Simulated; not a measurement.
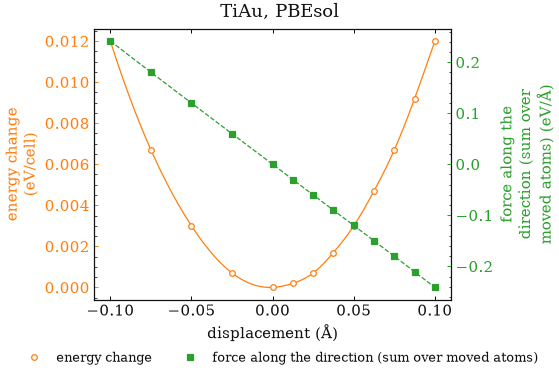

Computed with an electronic-structure code: all atoms of one element of a crystal moved along a line, all else fixed, by plane-wave density functional theory with PAW datasets, free energies less that of the undisturbed cell; scalar-relativistic. Level: PBEsol, no spin polarisation.

```tsv
setting	value
wave cutoff	420 eV
k mesh	14×14×14
occupations	Gaussian
smearing width	0.15 eV
k shift	(0, 0, 0) (mesh steps)
start	as given
moved element	Ti
direction	(0, 1, 0) (Cartesian unit vector)
```

Starting cell:
```
CELL_PARAMETERS angstrom
3.25400 0.00000 0.00000
0.00000 3.25400 0.00000
0.00000 0.00000 3.25400
ATOMIC_POSITIONS crystal
Ti 0.50000 0.50000 0.50000
Au 0.00000 0.00000 0.00000
```

**Figure.** Energy change and force along the direction (sum over moved atoms) against displacement for TiAu, space group Pm-3m (No. 221).

The points at displacement −0.075, −0.025, 0.05 and 0.1 follow from computed ones by symmetry.

The energy change is 0.0120 eV/cell at displacement −0.1000 Å and 0.0120 eV/cell at 0.1000 Å; the lowest computed point is at displacement 0.0000 Å (0.0000 eV/cell). The force along the direction (sum over moved atoms) falls from 0.2414 eV/Å at displacement −0.1000 Å to −0.2414 eV/Å at 0.1000 Å, and changes sign near 0.000 Å. The harmonic force constant k (E = k x²/2 near the start) is 2.39 eV/Å².

Caveats: no spin polarisation, a magnetic state may lie lower; reference crystal is not relaxed.

Run times: 9 of the runs behind this (PBEsol single point; inputs of 2 atoms) needed 5.3 to 15 s of wall time each (median 15 s), on one thread of Arm Neoverse V1. Launch command: `dft run input.yaml --threads 1 --pin off --max-ram 2560MiB --backend cpu --events-out ev --progress --plain --runs-dir out`. The hosts were shared with other jobs. The program was a development build.
